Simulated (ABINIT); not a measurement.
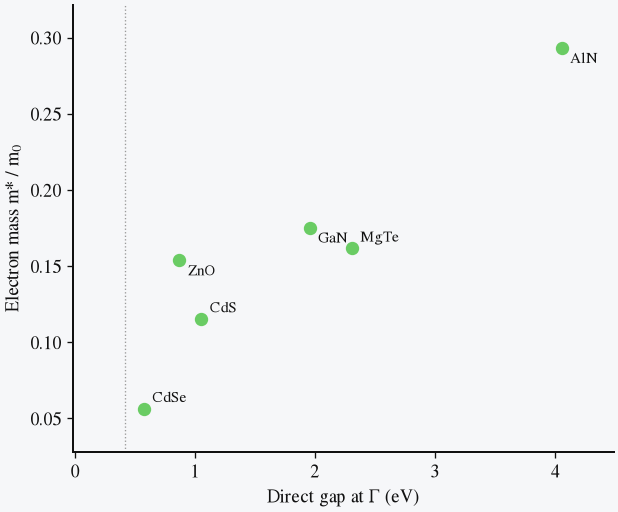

Electron mass at the conduction-band bottom at Γ (harmonic mean of the principal masses, from density-functional perturbation theory in ABINIT) against the direct gap on the same cell, functional and potentials, for wurtzite compounds. No spin polarisation, no spin-orbit coupling; potentials: PseudoDojo NC SR LDA v0.4.1 standard, PseudoDojo NC SR PBE v0.4.1 standard and PseudoDojo NC SR PBEsol v0.4.1 standard.

| compound | functional | a (Å) | gap at Γ (eV) | m*/m0 |
| --- | --- | --- | --- | --- |
| CdSe | PBEsol | 4.300 | 0.575 | 0.056 |
| ZnO | PBE | 3.249 | 0.869 | 0.154 |
| CdS | PBEsol | 4.150 | 1.054 | 0.115 |
| GaN | LDA | 3.189 | 1.957 | 0.175 |
| MgTe | LDA | 4.520 | 2.309 | 0.162 |
| AlN | PBE | 3.128 | 4.057 | 0.293 |

> GaAs (PBEsol, a = 3.991 Å) has a gap of 0.419 eV (dotted line). Estimate its electron mass.

The two-band k·p rule m0/m* = 1 + Ep/Eg turns each pair into an energy Ep: CdSe 9.6, ZnO 4.8, CdS 8.1, GaN 9.2, MgTe 12.0 and AlN 9.8 eV, with a median of 9.4 eV. Ep varies from compound to compound, so the gap fixes the mass only roughly. With the median, m*/m0 = 1/(1 + 9.4/0.419) = 0.043. The run gives 0.0278 (Ep = 14.7 eV), so the estimate is 53 % high.

This Ep is only what the two-band rule gives at this level of theory; tabulated Kane energies are larger. An understated gap makes such a mass too light. Spin-orbit coupling is left out, which matters for Te, Se and As. ZnO and GaN: the cell was built from a pattern and not relaxed, so its bond lengths can be off. The usual form of GaAs is zincblende.

Timing: 14 timed runs behind this (inputs of 4 atoms) needed 50 s to 21 min of wall time each (median 3.6 min), on one thread of various AMD EPYC, Arm Neoverse and Intel Xeon processors. Among them: LDA single point (2 runs), 94 s to 3.1 min each; PBE single point (2 runs), 71 s to 3.6 min each; PBEsol single point (3 runs), 2.4 to 5.8 min each. Launch command: `abinit run.abi > log 2>&1`. The times give a sense of scale, and aren't a controlled comparison. The hosts were shared, so the times are rough.
